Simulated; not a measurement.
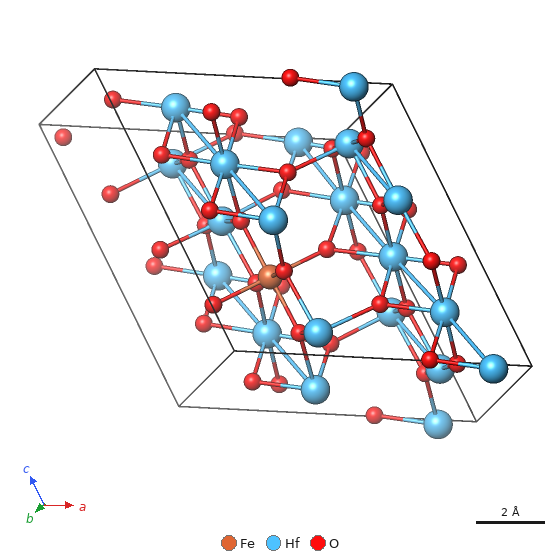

This ball-and-stick model is shown from a general direction. The edges of the supercell are marked. The host is HfO2, in a cell of 48 sites, and the cell carries a charge of +1.

### Name the defect and give its surroundings.

Iron on a hafnium site (a substitutional impurity). It is bonded to six O in an octahedral arrangement at about 1.9 Å. Not all metal-metal contacts are counted.

Electronic-structure method: DFT PBEsol, scalar-relativistic, plane waves, PAW. Parameters: a 420 eV plane-wave basis, k-grid 2×2×2, Gaussian smearing of 0.01 eV, collinear spins.

### Does a spin moment come with the defect?

Yes, 3.0 μB in the cell.

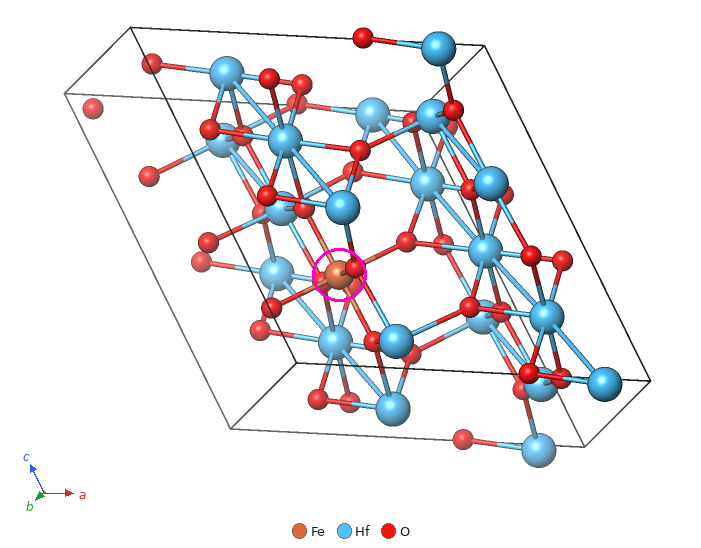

The same cell with a ring at the defect's site.

The atoms were relaxed in the host's cell with the program, DFT PBEsol, scalar-relativistic, plane waves, PAW.

Timing: the PBEsol relaxation behind this (48 atoms in its input) needed 16 min (wall time) on 4 threads of AMD EPYC (Zen 3), with a peak memory of 3.9 GiB. The machine was shared, and the program was a development build.
